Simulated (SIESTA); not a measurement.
# Energy of NbRu along an even scaling of the cell

System: NbRu (P4/mmm, 2 atoms in the cell).
Method: Kohn-Sham DFT of a periodic cell, LDA, PseudoDojo 0.4 standard, converted to PSML, no spin polarisation (SIESTA 5.4.2).

The 7 runs differ only in the geometry, by an even scaling of the cell at fixed fractional positions. The structure derives from an entry of the Crystallography Open Database.

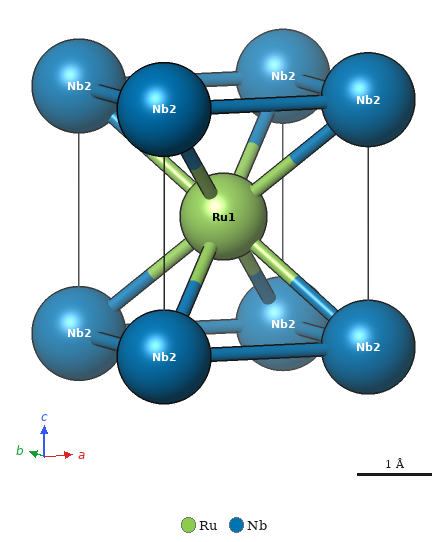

Figure 1. The structure of run 4 (ball-and-stick view of the cell of the calculation, seen slightly off an axis; atoms are numbered from 1 in the order of the input).

### Input of run 4
```
SystemName                      NbRu
SystemLabel                     NbRu
NumberOfSpecies                 2
NumberOfAtoms                   2
%block ChemicalSpeciesLabel
  1  44 Ru
  2  41 Nb
%endblock ChemicalSpeciesLabel

LatticeConstant                 1.0 Ang
%block LatticeVectors
     3.0000000000     0.0000000000     0.0000000000
     0.0000000000     3.0000000000     0.0000000000
     0.0000000000     0.0000000000     3.3800000000
%endblock LatticeVectors
AtomicCoordinatesFormat         Fractional
%block AtomicCoordinatesAndAtomicSpecies
     0.5000000000     0.5000000000     0.5000000000  1  Ru
     0.0000000000     0.0000000000     0.0000000000  2  Nb
%endblock AtomicCoordinatesAndAtomicSpecies

%block kgrid.MonkhorstPack
    9   0   0  0.0
    0   9   0  0.0
    0   0   8  0.0
%endblock kgrid.MonkhorstPack
XC.Functional                   LDA
XC.Authors                      PW92
PAO.BasisSize                   DZP
PAO.EnergyShift                 0.003 Ry
Mesh.Cutoff                     800 Ry
OccupationFunction              FD
ElectronicTemperature           0.05 eV
MaxSCFIterations                120
SCF.MustConverge                false
SCF.Mixer.Method                Pulay
SCF.Mixer.Weight                0.25
SCF.Mixer.History               8
SCF.DM.Tolerance                5.0e-05
SCF.H.Tolerance                 1.0e-03 eV
WriteForces                     true
Charge.Mulliken                 end
BandLinesScale                  ReciprocalLatticeVectors
%block BandLines
    1    0.000000   0.000000   0.000000  \Gamma
    8    0.000000   0.500000   0.000000  X
    8    0.500000   0.500000   0.000000  M
   12    0.000000   0.000000   0.000000  \Gamma
    7    0.000000   0.000000   0.500000  Z
    8    0.000000   0.500000   0.500000  R
    8    0.500000   0.500000   0.500000  A
   12    0.000000   0.000000   0.500000  Z
    1    0.000000   0.500000   0.000000  X
    7    0.000000   0.500000   0.500000  R
    1    0.500000   0.500000   0.000000  M
    7    0.500000   0.500000   0.500000  A
%endblock BandLines
%block PAO.Basis
  Ru 5
  n=4 0 2
    3.003 0.000
  n=5 0 2
    8.463 0.000
  n=4 1 2
    3.442 0.000
  n=5 1 1
    8.463
  n=4 2 2
    5.937 0.000
  Nb 5
  n=4 0 2
    3.366 0.000
  n=5 0 2
    9.041 0.000
  n=4 1 2
    3.905 0.000
  n=5 1 1
    9.041
  n=4 2 2
    7.312 0.000
%endblock PAO.Basis
```

Command:
```bash
siesta < NbRu.fdf > NbRu.out 2>&1
```

Run 6 has the same physical settings and fractional positions; its lattice vectors (Å) are:
```
   3.039478    0.000000    0.000000
   0.000000    3.039478    0.000000
   0.000000    0.000000    3.424479
```

### Results, with one run withheld

| run | volume per atom (Å³) | free energy per atom, from the lowest run given (meV) | pressure (GPa) |
| --- | --- | --- | --- |
| 1 | 14.297 | 69.51 | 22.53 |
| 2 | 14.602 | 33.74 | 15.23 |
| 3 | 14.906 | 11.13 | 8.74 |
| 4 | 15.210 | 0.25 | 2.81 |
| 5 | 15.514 | 0.00 | −2.45 |
| 6 | 15.818 | ? | ? |
| 7 | 16.123 | 27.24 | −11.55 |

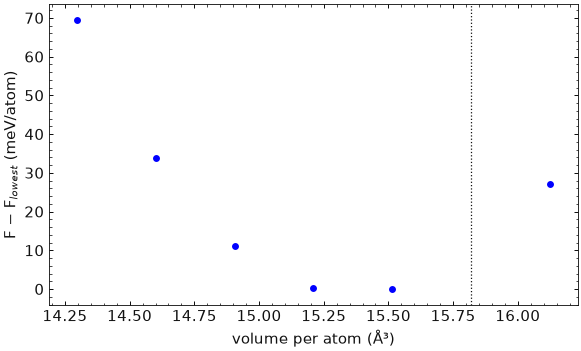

Figure 2. Free energy per atom of the runs given; the dotted line marks run 6.

Fit the runs given and predict run 6.

A cubic polynomial in V^(−2/3) (the Birch–Murnaghan form), fitted to the 6 runs given, misses them by at most 0.01 meV per atom. With x = V^(−2/3) − 0.16377 Å⁻², it reads F = 3.2712 + 4410 x + 1.1056e+06 x² + 6.9156e+05 x³ (meV per atom). At run 6 it gives 9.27 meV per atom, and the run itself gives 9.31. The slope of the fit gives a pressure −dF/dV of −7.24 GPa there, and the run prints −7.26 GPa. The fit has its minimum at 15.369 Å³ per atom, where V d²F/dV² gives 267 GPa. Cell shape and fractional positions are held, so this is the stiffness under even scaling; the relaxed bulk modulus wasn't computed.

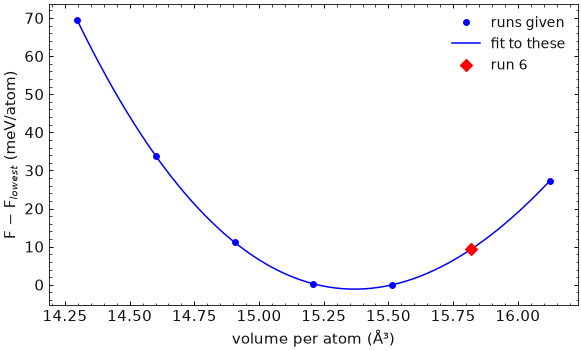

Figure 3. The fit and the withheld run.

### Some lines of the output (run 6)
```
[...]
outcell: Cell volume (Ang**3)        :     31.6368
stepf: Fermi-Dirac step function
siesta: Etot    =     -4446.334198
siesta: FreeEng =     -4446.353858
        iscf     Eharris(eV)        E_KS(eV)     FreeEng(eV)     dDmax    Ef(eV) dHmax(eV)
siesta: E_KS(eV) =            -4448.1157
siesta: E_KS - E_eggbox =     -4448.1157
siesta: Etot    =     -4448.115726
siesta: FreeEng =     -4448.142763
siesta:         Fermi =      -5.212280
siesta: Cell volume =         31.636800 Ang**3
    Orbital volume contribution        =           3.188298 eV
```

Notes: Points of doubt noted for this run: mulliken charges of long orbitals. With a small basis of atomic orbitals these values can differ much from converged plane-wave results.

Wall times with 2 atoms in the input: LDA band structure, 2 min; LDA single point (6 runs), 1.9 to 2.1 min each. They ran on one thread of Arm Neoverse V1. Launch command of the longest: `siesta NbRu.fdf > NbRu.out 2>&1`. The times give a sense of scale, and aren't a controlled comparison. The hosts were shared with other jobs, which can slow a run.
